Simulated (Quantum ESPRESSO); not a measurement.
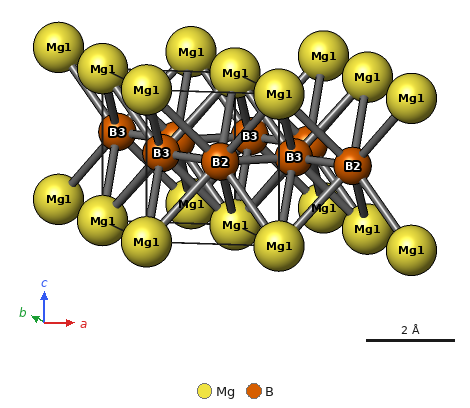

Fig. 1: The structure as given in the input (ball-and-stick view of the cell of the calculation, repeated 2 × 2 × 1, seen slightly off an axis; atoms are numbered from 1 in the order of the input). An atom can appear more than once, as a periodic image. Near neighbours in the periodic cell (some may lie outside the picture): Mg has 12 B at 2.51 Å; B has 3 B at 1.78 Å and 6 Mg at 2.51 Å.

## Projected density-of-states run, with input and output: MgB$_{2}$ (part 1 of 2)

- system: MgB$_{2}$ (P6/mmm, 3 atoms in the cell)
- method: Kohn-Sham DFT of a periodic cell, LDA with rVV10, JTH 2.0 LDA, spin-polarised (Quantum ESPRESSO 7.5)

The structure derives from an entry of the Crystallography Open Database.

## Log
```
This program is part of the open-source Quantum ESPRESSO suite
     for quantum simulation of materials; please cite
         "P. Giannozzi et al., J. Phys.:Condens. Matter 21 395502 (2009);
         "P. Giannozzi et al., J. Phys.:Condens. Matter 29 465901 (2017);
         "P. Giannozzi et al., J. Chem. Phys. 152 154105 (2020);
          URL
     in publications or presentations arising from this work. More details at

     file Mg.LDA_PW-JTH.UPF: wavefunction(s)  3P renormalized
     file B.LDA_PW-JTH.UPF: wavefunction(s)  2S 0S 2P 0P renormalized

     IMPORTANT: XC functional enforced from input :
     Exchange-correlation= SLA+PW+NOGX+NOGC+VV10
                           (   1   4   0   0  26   0   0)
     Any further DFT definition will be discarded
     Please, verify this is what you really want

     Message from routine setup:
     using ibrav=0 with symmetry is DISCOURAGED, use correct ibrav instead

     G-vector sticks info
     --------------------
     sticks:   dense  smooth     PW     G-vecs:    dense   smooth      PW
     Sum         301     199     73                 4885     2689     563

     Using Slab Decomposition

     bravais-lattice index     =            0
     lattice parameter (alat)  =       5.8298  a.u.
     unit-cell volume          =     195.9522 (a.u.)^3
     number of atoms/cell      =            3
     number of atomic types    =            2
     number of electrons       =        16.00 (up:   8.10, down:   7.90)
     number of Kohn-Sham states=           17
     kinetic-energy cutoff     =      22.0000  Ry
     charge density cutoff     =     130.0000  Ry
     scf convergence threshold =      6.0E-10
     mixing beta               =       0.3000
     number of iterations used =            8  plain     mixing
     Exchange-correlation= SLA+PW+NOGX+NOGC+VV10
                           (   1   4   0   0  26   0   0)

     celldm(1)=   5.829805  celldm(2)=   0.000000  celldm(3)=   0.000000
     celldm(4)=   0.000000  celldm(5)=   0.000000  celldm(6)=   0.000000

     crystal axes: (cart. coord. in units of alat)
               a(1) = (   1.000000   0.000000   0.000000 )
               a(2) = (  -0.500000   0.866025   0.000000 )
               a(3) = (   0.000000   0.000000   1.141977 )

     reciprocal axes: (cart. coord. in units 2 pi/alat)
               b(1) = (  1.000000  0.577350 -0.000000 )
               b(2) = (  0.000000  1.154701  0.000000 )
               b(3) = (  0.000000 -0.000000  0.875674 )

     PseudoPot. # 1 for Mg read from file:
     Mg.LDA_PW-JTH.UPF
     Pseudo is Projector augmented-wave + core cor, Zval = 10.0
     Generated using ATOMPAW code
     Shape of augmentation charge: SINC**2
     Using radial grid of  976 points,  4 beta functions with:
                l(1) =   0
                l(2) =   0
                l(3) =   1
                l(4) =   1
     Q(r) pseudized with 0 coefficients

     PseudoPot. # 2 for B  read from file:
     B.LDA_PW-JTH.UPF
     Pseudo is Projector augmented-wave + core cor, Zval =  3.0
     Generated using ATOMPAW code
     Shape of augmentation charge: SINC**2
     Using radial grid of  906 points,  4 beta functions with:
                l(1) =   0
                l(2) =   0
                l(3) =   1
                l(4) =   1
     Q(r) pseudized with 0 coefficients

     atomic species   valence    mass     pseudopotential
     Mg               10.00    24.30500     Mg( 1.00)
     B                 3.00    10.81000     B ( 1.00)

     Starting magnetic structure
     atomic species   magnetization
     Mg              0.050
     B               0.000

     24 Sym. Ops., with inversion, found

   Cartesian axes

     site n.     atom                  positions (alat units)
         1        Mg     tau(   1) = (   0.0000000   0.0000000   0.0000000  )
         2        B      tau(   2) = (   0.5000000   0.2886751   0.5709887  )
         3        B      tau(   3) = (  -0.0000000   0.5773503   0.5709887  )

     number of k points=    40  Fermi-Dirac smearing, width (Ry)=  0.0037
                       cart. coord. in units 2pi/alat
        k(    1) = (   0.0000000   0.0000000   0.0000000), wk =   0.0026042
        k(    2) = (   0.0000000   0.0000000   0.1459457), wk =   0.0052083
        k(    3) = (   0.0000000   0.0000000   0.2918914), wk =   0.0052083
        k(    4) = (   0.0000000   0.0000000  -0.4378371), wk =   0.0026042
        k(    5) = (   0.0000000   0.1443376   0.0000000), wk =   0.0156250
        k(    6) = (   0.0000000   0.1443376   0.1459457), wk =   0.0312500
        k(    7) = (   0.0000000   0.1443376   0.2918914), wk =   0.0312500
        k(    8) = (   0.0000000   0.1443376  -0.4378371), wk =   0.0156250
        k(    9) = (   0.0000000   0.2886751   0.0000000), wk =   0.0156250
        k(   10) = (   0.0000000   0.2886751   0.1459457), wk =   0.0312500
        k(   11) = (   0.0000000   0.2886751   0.2918914), wk =   0.0312500
        k(   12) = (   0.0000000   0.2886751  -0.4378371), wk =   0.0156250
        k(   13) = (   0.0000000   0.4330127   0.0000000), wk =   0.0156250
        k(   14) = (   0.0000000   0.4330127   0.1459457), wk =   0.0312500
        k(   15) = (   0.0000000   0.4330127   0.2918914), wk =   0.0312500
        k(   16) = (   0.0000000   0.4330127  -0.4378371), wk =   0.0156250
        k(   17) = (   0.0000000  -0.5773503   0.0000000), wk =   0.0078125
        k(   18) = (   0.0000000  -0.5773503   0.1459457), wk =   0.0156250
        k(   19) = (   0.0000000  -0.5773503   0.2918914), wk =   0.0156250
        k(   20) = (   0.0000000  -0.5773503  -0.4378371), wk =   0.0078125
        k(   21) = (   0.1250000   0.2165064   0.0000000), wk =   0.0156250
        k(   22) = (   0.1250000   0.2165064   0.1459457), wk =   0.0312500
        k(   23) = (   0.1250000   0.2165064   0.2918914), wk =   0.0312500
        k(   24) = (   0.1250000   0.2165064  -0.4378371), wk =   0.0156250
        k(   25) = (   0.1250000   0.3608439   0.0000000), wk =   0.0312500
        k(   26) = (   0.1250000   0.3608439   0.1459457), wk =   0.0625000
        k(   27) = (   0.1250000   0.3608439   0.2918914), wk =   0.0625000
        k(   28) = (   0.1250000   0.3608439  -0.4378371), wk =   0.0312500
        k(   29) = (   0.1250000   0.5051815   0.0000000), wk =   0.0312500
        k(   30) = (   0.1250000   0.5051815   0.1459457), wk =   0.0625000
        k(   31) = (   0.1250000   0.5051815   0.2918914), wk =   0.0625000
        k(   32) = (   0.1250000   0.5051815  -0.4378371), wk =   0.0312500
        k(   33) = (   0.2500000   0.4330127   0.0000000), wk =   0.0156250
        k(   34) = (   0.2500000   0.4330127   0.1459457), wk =   0.0312500
        k(   35) = (   0.2500000   0.4330127   0.2918914), wk =   0.0312500
        k(   36) = (   0.2500000   0.4330127  -0.4378371), wk =   0.0156250
        k(   37) = (   0.2500000   0.5773503   0.0000000), wk =   0.0156250
        k(   38) = (   0.2500000   0.5773503   0.1459457), wk =   0.0312500
        k(   39) = (   0.2500000   0.5773503   0.2918914), wk =   0.0312500
        k(   40) = (   0.2500000   0.5773503  -0.4378371), wk =   0.0156250

     Dense  grid:     4885 G-vectors     FFT dimensions: (  24,  24,  25)

     Smooth grid:     2689 G-vectors     FFT dimensions: (  18,  18,  20)

     Check: negative core charge=   -0.000003
     Generating pointlists ...
     new r_m :   0.3350 (alat units)  1.9527 (a.u.) for type    1
     new r_m :   0.2382 (alat units)  1.3884 (a.u.) for type    2

     Initial potential from superposition of free atoms

     starting charge      15.9987, renormalised to      16.0000

Carrying out rVV10 run using the following parameters:
Nqs =      20    Nr_points =    1024   r_max =   100.000
b_value =  6.30000    beta =  0.00901
     q_mesh =  0.00010000  0.00030000  0.00058939  0.00100810
               0.00161396  0.00249058  0.00375900  0.00559430
               0.00824984  0.01209221  0.01765183  0.02569619
               0.03733578  0.05417739  0.07854596  0.11380545
               0.16482331  0.23864234  0.34545298  0.50000000

Gradients computed in Reciprocal space

     Starting wfcs are   24 randomized atomic wfcs

     Self-consistent Calculation

     iteration #  1     ecut=    22.00 Ry     beta= 0.30
     Davidson diagonalization with overlap
     ethr =  1.00E-02,  avg # of iterations =  4.4

     total energy              =    -161.63498059 Ry
     estimated scf accuracy    <       0.32973476 Ry

     total magnetization       =     0.20 Bohr mag/cell
     absolute magnetization    =     0.20 Bohr mag/cell

     iteration #  2     ecut=    22.00 Ry     beta= 0.30
     Davidson diagonalization with overlap
     ethr =  2.06E-03,  avg # of iterations =  1.0

     total energy              =    -161.62304127 Ry
     estimated scf accuracy    <       0.06336615 Ry

     total magnetization       =     0.20 Bohr mag/cell
     absolute magnetization    =     0.20 Bohr mag/cell

     iteration #  3     ecut=    22.00 Ry     beta= 0.30
     Davidson diagonalization with overlap
     ethr =  3.96E-04,  avg # of iterations =  2.7

     total energy              =    -161.63762476 Ry
     estimated scf accuracy    <       0.00320080 Ry

     total magnetization       =     0.20 Bohr mag/cell
     absolute magnetization    =     0.20 Bohr mag/cell

     iteration #  4     ecut=    22.00 Ry     beta= 0.30
     Davidson diagonalization with overlap
     ethr =  2.00E-05,  avg # of iterations =  2.6

     total energy              =    -161.63765938 Ry
     estimated scf accuracy    <       0.00497159 Ry

     total magnetization       =     0.20 Bohr mag/cell
     absolute magnetization    =     0.20 Bohr mag/cell

     iteration #  5     ecut=    22.00 Ry     beta= 0.30
     Davidson diagonalization with overlap
     ethr =  2.00E-05,  avg # of iterations =  2.0

     total energy              =    -161.63813556 Ry
     estimated scf accuracy    <       0.00023245 Ry

     total magnetization       =     0.20 Bohr mag/cell
     absolute magnetization    =     0.20 Bohr mag/cell

     iteration #  6     ecut=    22.00 Ry     beta= 0.30
     Davidson diagonalization with overlap
     ethr =  1.45E-06,  avg # of iterations =  2.7

     total energy              =    -161.63817330 Ry
     estimated scf accuracy    <       0.00000421 Ry

     total magnetization       =     0.20 Bohr mag/cell
     absolute magnetization    =     0.20 Bohr mag/cell

     iteration #  7     ecut=    22.00 Ry     beta= 0.30
     Davidson diagonalization with overlap
     ethr =  2.63E-08,  avg # of iterations =  1.9

     total energy              =    -161.63817447 Ry
     estimated scf accuracy    <       0.00000037 Ry

     total magnetization       =     0.20 Bohr mag/cell
     absolute magnetization    =     0.20 Bohr mag/cell

     iteration #  8     ecut=    22.00 Ry     beta= 0.30
     Davidson diagonalization with overlap
     ethr =  2.32E-09,  avg # of iterations =  1.4

     total energy              =    -161.63817454 Ry
     estimated scf accuracy    <       0.00000001 Ry

     total magnetization       =     0.20 Bohr mag/cell
     absolute magnetization    =     0.20 Bohr mag/cell

     iteration #  9     ecut=    22.00 Ry     beta= 0.30
     Davidson diagonalization with overlap
     ethr =  8.39E-11,  avg # of iterations =  1.9

     total energy              =    -161.63817454 Ry
     estimated scf accuracy    <          1.2E-09 Ry

     total magnetization       =     0.20 Bohr mag/cell
     absolute magnetization    =     0.20 Bohr mag/cell

     iteration # 10     ecut=    22.00 Ry     beta= 0.30
     Davidson diagonalization with overlap
     ethr =  7.58E-12,  avg # of iterations =  2.0

     total energy              =    -161.63817454 Ry
     estimated scf accuracy    <          6.5E-10 Ry

     total magnetization       =     0.20 Bohr mag/cell
     absolute magnetization    =     0.20 Bohr mag/cell

     iteration # 11     ecut=    22.00 Ry     beta= 0.30
     Davidson diagonalization with overlap
     ethr =  4.09E-12,  avg # of iterations =  1.5

     Magnetic moment per site  (integrated on atomic sphere of radius R)
     atom   1 (R=0.335)  charge=  8.5532  magn=  0.0153
     atom   2 (R=0.238)  charge=  1.3871  magn=  0.0355
     atom   3 (R=0.238)  charge=  1.3871  magn=  0.0355

     End of self-consistent calculation

 ------ SPIN UP ------------

          k = 0.0000 0.0000 0.0000 (   351 PWs)   bands (ev):

   -64.7576 -32.1768 -32.1768 -32.1669  -2.8197   6.5444   9.8287   9.8287
    11.0996  15.7537  15.7537  17.6627  19.2997  21.9919  25.4780  25.4780
    28.2932

          k = 0.0000 0.0000 0.1459 (   352 PWs)   bands (ev):

   -64.7576 -32.1771 -32.1771 -32.1685  -2.5803   5.0452   9.9170   9.9170
    13.1497  15.8307  15.8307  17.5790  19.3426  22.2157  23.8877  23.8877
    26.1544

          k = 0.0000 0.0000 0.2919 (   352 PWs)   bands (ev):

   -64.7575 -32.1766 -32.1766 -32.1724  -1.9588   3.0069  10.1048  10.1048
    16.0033  16.0033  16.7768  17.4223  19.4138  22.1169  22.1169  22.7781
    24.5293

          k = 0.0000 0.0000-0.4378 (   346 PWs)   bands (ev):

   -64.7573 -32.1754 -32.1754 -32.1738  -1.5001   2.0387  10.2069  10.2069
    16.0983  16.0983  17.3453  19.3147  19.4443  21.4568  21.4568  23.1555
    23.9415

          k = 0.0000 0.1443 0.0000 (   341 PWs)   bands (ev):

   -64.7568 -32.1824 -32.1779 -32.1659  -2.5486   6.8068   8.5905   9.2565
    11.3446  15.5085  16.8693  18.1972  18.3967  23.2631  24.4104  24.9176
    25.2350

          k = 0.0000 0.1443 0.1459 (   346 PWs)   bands (ev):

   -64.7569 -32.1825 -32.1782 -32.1673  -2.3127   5.3202   8.7022   9.3387
    13.3480  15.6582  16.9532  17.1309  19.2312  22.9098  22.9726  23.5271
    25.5560

          k = 0.0000 0.1443 0.2919 (   350 PWs)   bands (ev):

   -64.7569 -32.1825 -32.1777 -32.1713  -1.7029   3.3018   8.9409   9.5146
    15.7174  16.1164  17.1311  17.1422  19.8295  21.1231  21.6819  23.8962
    24.7921

          k = 0.0000 0.1443-0.4378 (   350 PWs)   bands (ev):

   -64.7568 -32.1825 -32.1780 -32.1726  -1.2573   2.3494   9.0741   9.6067
    15.5755  16.0642  17.2451  19.5188  20.0554  20.4751  21.2052  24.0740
    24.3729

          k = 0.0000 0.2887 0.0000 (   344 PWs)   bands (ev):

   -64.7555 -32.1978 -32.1818 -32.1637  -1.7435   6.1424   7.5788   8.2758
    12.0644  14.8130  16.2431  18.6643  19.4048  23.2356  23.6064  24.0832
    24.8778

          k = 0.0000 0.2887 0.1459 (   341 PWs)   bands (ev):

   -64.7554 -32.1972 -32.1814 -32.1652  -1.5179   6.0891   6.3308   8.3515
    13.7879  14.8199  15.4180  19.4932  19.8461  21.7548  21.9486  24.5420
    26.0122

          k = 0.0000 0.2887 0.2919 (   342 PWs)   bands (ev):

   -64.7553 -32.1967 -32.1814 -32.1689  -0.9416   4.1697   6.6101   8.5101
    13.2321  15.3888  17.8074  19.6381  20.0344  20.3263  21.3259  25.4477
    26.0111

          k = 0.0000 0.2887-0.4378 (   342 PWs)   bands (ev):

   -64.7553 -32.1965 -32.1813 -32.1707  -0.5319   3.2616   6.7972   8.5947
    12.6320  15.7164  19.2906  19.3309  19.8605  20.6652  21.6642  25.0351
    25.8845

          k = 0.0000 0.4330 0.0000 (   336 PWs)   bands (ev):

   -64.7540 -32.2126 -32.1850 -32.1613  -0.4316   3.6400   7.5627   8.7676
    13.0095  13.8726  14.4244  17.5280  22.1984  22.2080  23.7175  23.9136
    24.8565

          k = 0.0000 0.4330 0.1459 (   339 PWs)   bands (ev):

   -64.7540 -32.2122 -32.1850 -32.1633  -0.2221   3.8058   7.4066   7.6329
    12.2364  14.2205  15.6671  19.0262  20.8449  21.4587  22.7180  25.0702
    27.4574

          k = 0.0000 0.4330 0.2919 (   342 PWs)   bands (ev):

   -64.7539 -32.2118 -32.1850 -32.1667   0.3036   4.1981   5.5441   7.7807
    10.5499  14.9381  18.5874  19.1542  19.6192  22.3521  22.8823  25.3326
    26.9056

          k = 0.0000 0.4330-0.4378 (   344 PWs)   bands (ev):

   -64.7539 -32.2117 -32.1850 -32.1685   0.6639   4.4474   4.6890   7.8594
     9.8360  15.3626  18.4119  18.5414  21.6245  22.9943  23.5147  25.3710
    25.6631

          k = 0.0000-0.5774 0.0000 (   324 PWs)   bands (ev):

   -64.7531 -32.2180 -32.1859 -32.1597   1.0837   1.7059   7.3119   9.6795
    12.5201  13.3657  14.7623  16.4595  21.8847  22.9284  23.5913  24.5862
    26.7533

          k = 0.0000-0.5774 0.1459 (   338 PWs)   bands (ev):

   -64.7534 -32.2184 -32.1866 -32.1625   1.2711   1.8977   7.3801   8.4499
    10.7932  14.0667  16.5384  18.0023  20.6280  21.1733  24.6713  26.6749
    26.8400

          k = 0.0000-0.5774 0.2919 (   344 PWs)   bands (ev):

   -64.7534 -32.2184 -32.1862 -32.1658   1.7416   2.3539   6.7104   7.5250
     8.9181  14.7680  18.7081  18.9025  19.8571  22.1262  24.8848  26.1792
    26.4682

          k = 0.0000-0.5774-0.4378 (   340 PWs)   bands (ev):

   -64.7533 -32.2181 -32.1854 -32.1676   2.0634   2.6382   5.9200   7.6021
     8.1336  15.2293  18.0655  18.2897  22.3635  24.8586  24.9658  25.0157
    25.0320

          k = 0.1250 0.2165 0.0000 (   343 PWs)   bands (ev):

   -64.7559 -32.1926 -32.1813 -32.1643  -2.0106   7.1599   7.3252   8.0090
    11.8878  16.0159  16.9091  16.9384  19.5679  22.8156  23.7739  23.8987
    25.1977

          k = 0.1250 0.2165 0.1459 (   345 PWs)   bands (ev):

   -64.7559 -32.1921 -32.1816 -32.1662  -1.7816   5.8617   7.2874   8.1172
    13.8347  15.5118  16.2028  17.5496  20.3148  20.7046  23.5238  25.2801
    25.4115

          k = 0.1250 0.2165 0.2919 (   338 PWs)   bands (ev):

   -64.7556 -32.1913 -32.1804 -32.1694  -1.1943   3.8841   7.5771   8.3166
    14.1296  16.2738  17.5620  17.8804  18.9851  21.2398  22.7437  24.7971
    25.4691

          k = 0.1250 0.2165-0.4378 (   340 PWs)   bands (ev):

   -64.7556 -32.1916 -32.1807 -32.1711  -0.7733   2.9613   7.7453   8.4221
    13.5623  16.6309  18.0137  18.0348  20.1750  21.5762  22.3518  24.3594
    24.8421

          k = 0.1250 0.3608 0.0000 (   342 PWs)   bands (ev):
```

Run time: the Quantum ESPRESSO run behind this (3 atoms in its input) took 21 s on one thread of AMD EPYC 7B13 (Zen 3). The host was shared, so the time is rough.
